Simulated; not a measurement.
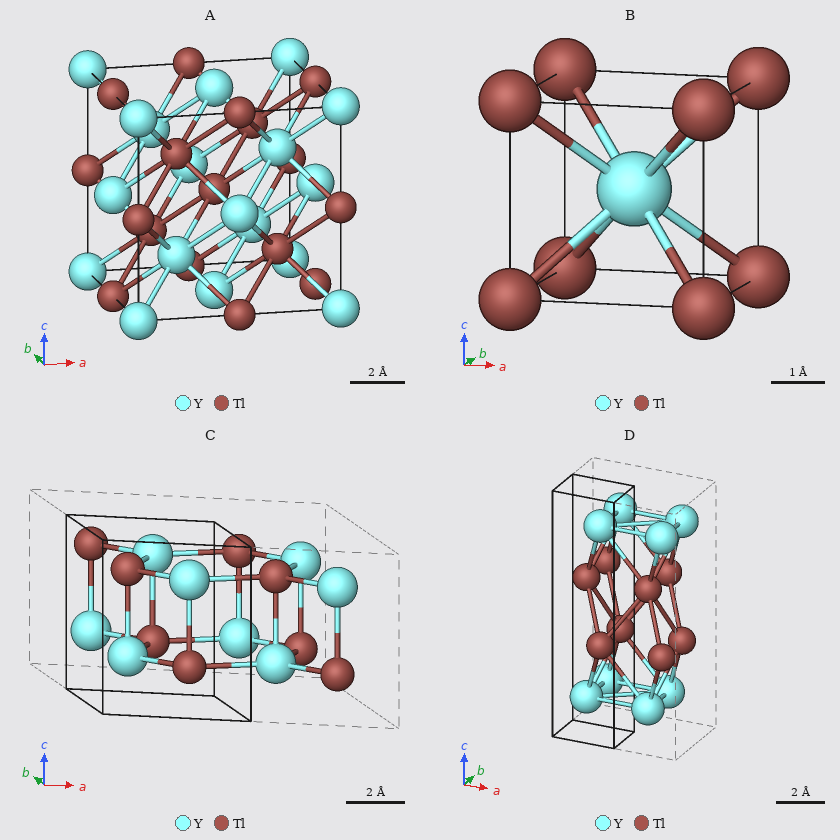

Four structures of YTl, each relaxed to rest (conventional cells in solid outline, small ones repeated, each panel with its own scale). Method: DFT PBE, scalar-relativistic, plane waves, PAW, without spin polarisation.

> Name the structure in each panel.

A: 16 atoms a cell on a face-centred cubic lattice, Fd-3m; B: caesium chloride (CsCl, B2) type, Pm-3m; C: 4 atoms a cell on a primitive hexagonal lattice, P6_3/mmc; D: 4 atoms a cell on a primitive hexagonal lattice, P-3m1.

> Rank them by energy, lowest first.

B, then D (+276 meV/atom), A (+512 meV/atom) and C (+633 meV/atom), energies at zero smearing.

> Collect the results in a table.

| panel | structure | E − E(lowest) (meV/atom) | volume (Å³/atom) | gap (eV) |
| --- | --- | --- | --- | --- |
| B | Pm-3m | 0 | 27.5 | metal |
| D | P-3m1 | 276 | 30.2 | metal |
| A | Fd-3m | 512 | 29.8 | metal |
| C | P6_3/mmc | 633 | 38.6 | metal |

Some of these may be structure types tried for this composition rather than known phases, and the most stable form need not be among them. Gaps are taken on the k-mesh, the band path or extra points of each run.

Wall times: PBE single point (2 runs, 4 to 12 atoms), 19 to 79 s each on 1 to 4 threads; PBE cell relaxation (2 runs, 4 atoms), 33 s to 1.8 min each on one thread. They ran on Arm Neoverse V1 or Intel Xeon Platinum 8259CL (Skylake/Cascade Lake). This isn't a like-for-like benchmark. The hosts were shared, so the times are rough. The program was a development build.
